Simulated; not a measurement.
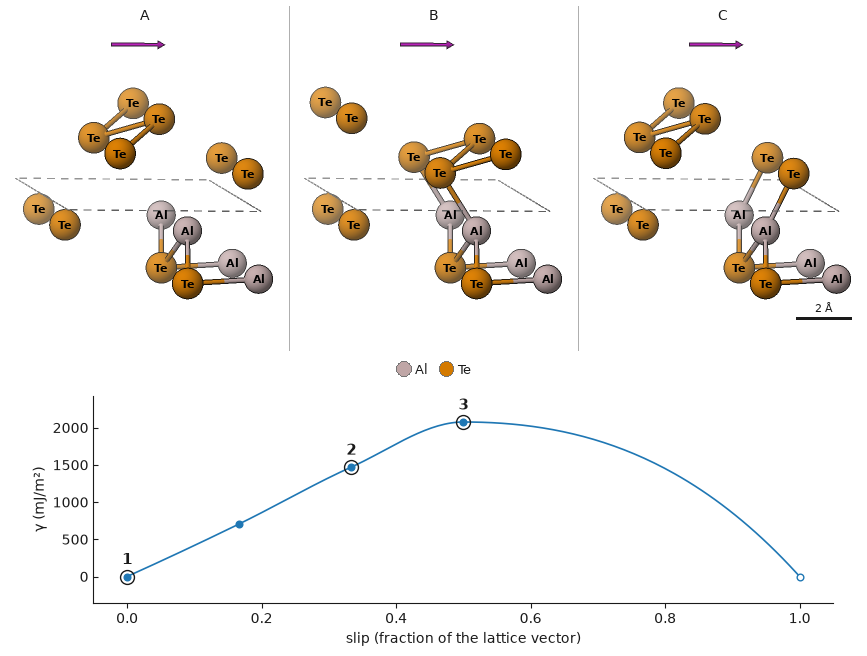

A scan of a crystal of Al2Te5 (C2/m): the crystal above a cut along the (0 0 1) plane of the conventional cell (between a plane of Al/Te below and one of Te above, 2.12 Å apart) is slid rigidly by fractions of an in-plane lattice vector 7.09 Å long (a generalised stacking fault). One cut stands in each cell, which starts 15.5 Å high; nothing is relaxed, and the dashed outline marks the cut, the arrow on top the direction of slip. The frames are shuffled; the numbered points of the plot belong to them. Hollow markers are points alike by symmetry, not computed again. The picture is a ball-and-stick view of the layers on both sides of the cut, seen from the side, nearly along the cut plane.

Level of theory: DFT PBEsol, scalar-relativistic, plane waves, PAW. (plane-wave cutoff 420 eV; k-point mesh 7 × 4 × 2; occupations gaussian; smearing width 0.05 eV; no spin polarisation). Energies (free energies at the smearing named) are counted from the relaxed crystal.

Question: Match the frames to the points.

Answer: Point 1 is frame B (the slip 0.00, 0 mJ/m²); 2 is frame C (the slip 0.333, 1470 mJ/m²); 3 is frame A (the slip 0.50, 2076 mJ/m²). The curve starts and ends at zero, since a full lattice vector restores the crystal. Its highest computed point is 2076 mJ/m² at slip 0.50. The points are too sparse to place its extrema closely. Relaxation across the fault would lower the values. The band gap on the mesh, 0.78 eV in the reference, closes at 0.333, 0.50.

Run times: 4 of the runs behind this (PBEsol single point; inputs of 14 atoms) needed 61 s to 2.3 min of wall time each, on 2 threads of Arm Neoverse V1. Launch command: `dft run input.yaml --threads 2 --pin off --max-ram 5120MiB --backend cpu --events-out ev --progress --plain --runs-dir out`. The hosts were shared, and the program was a development build.
